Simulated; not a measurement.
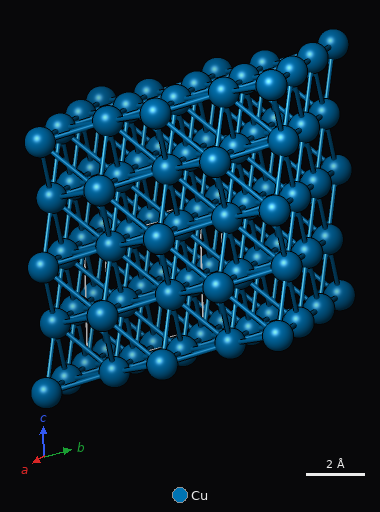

Starting structure of a crystal of Cu (set up in R-3m). A ball-and-stick model of the reduced cell, repeated 3 × 2 × 2 with one cell outlined, seen slightly off an axis. Lengths and directions refer to the drawn axes.

Case: film's bulk on the substrate's plane, third vector and atoms relaxed.

These are results of DFT PBE, scalar-relativistic, plane waves, PAW, not measurements.

Input file:
```yaml
crystal:
  lattice:
    - [5.4100282311, 0.0, 0.0]
    - [-2.7050141156, 4.6852218833, 0.0]
    - [-1.3525070578, 0.7808703139, 1.9676427237]
  atoms:
    - { symbol: Cu, position: [0.0, 0.5, 0.0] }
    - { symbol: Cu, position: [0.5, 0.5, 0.0] }
    - { symbol: Cu, position: [0.0, 0.0, 0.0] }
    - { symbol: Cu, position: [0.5, 0.0, 0.0] }
basis:
  ecutwfc: 420
kpoints:
  mp_grid: { grid: [9, 9, 17] }
hamiltonian:
  xc: pbe
scf:
  occupations: { method: gaussian, width: 0.1 }
output:
  forces: true
  stress: true
  eigenvalues: true
relax:
  adjacent_minimum: "off"
  f_tol: 0.01
  max_steps: 50
  cell: { fix: [a, b, gamma], stress_tol: 0.1 }
```

Run as
```bash
dft run input.yaml --threads 8 --pin off --max-ram 20480MiB --backend cpu --events-out ev --progress --plain --runs-dir out
```

What does the optimiser find from here?

Answer. No atom moves by more than 0.005 Å relative to the cell. The volume changes by +2.3 %, with a 2.512 → 2.551 Å (+1.5 %), b = c 4.577 → 4.593 Å (+0.4 %), α 72.5° → 72.2°, β 85.0° → 85.9°, γ 85.0° → 85.9°. Among the contacts that change: Cu1–Cu1 2.512 → 2.551 Å. The space group, which depends on the tolerance, stays R-3m (No. 166). The energy falls by 18.9 meV per cell of the calculation in 3 accepted moves (4 points after the start). All forces vanish by symmetry, so only the cell relaxes. Pressure: −3.68 GPa at the start and −6.77 GPa at the end. The SCF was repeated once at an unchanged geometry on a basis and grid sized afresh for the cell, which shifted the energy by 0.8 meV per cell of the calculation at most. Cost: 32 s on 8 threads of Arm Neoverse V1, on a shared host, peak memory 0.96 GiB.

History of the run:

```json
{"step": "0", "E − E(0), meV/atom": "0.00", "pressure, GPa": "-3.68", "volume, Å³/atom": "12.469", "note": ""}
{"step": "1", "E − E(0), meV/atom": "-2.98", "pressure, GPa": "-4.98", "volume, Å³/atom": "12.583", "note": ""}
{"step": "2", "E − E(0), meV/atom": "-4.54", "pressure, GPa": "-6.66", "volume, Å³/atom": "12.747", "note": ""}
{"step": "3", "E − E(0), meV/atom": "-4.53", "pressure, GPa": "-6.74", "volume, Å³/atom": "12.755", "note": ""}
{"step": "4", "E − E(0), meV/atom": "-4.73", "pressure, GPa": "-6.77", "volume, Å³/atom": "12.755", "note": "same geometry, new basis"}
```

After the run, drawn alike:

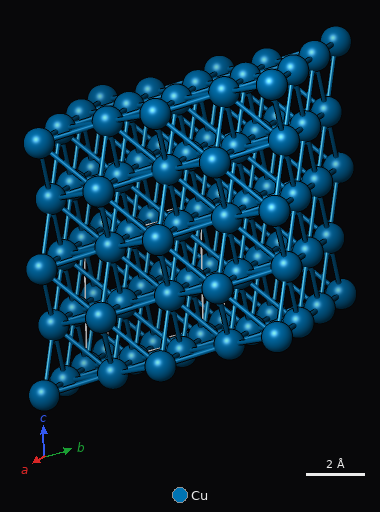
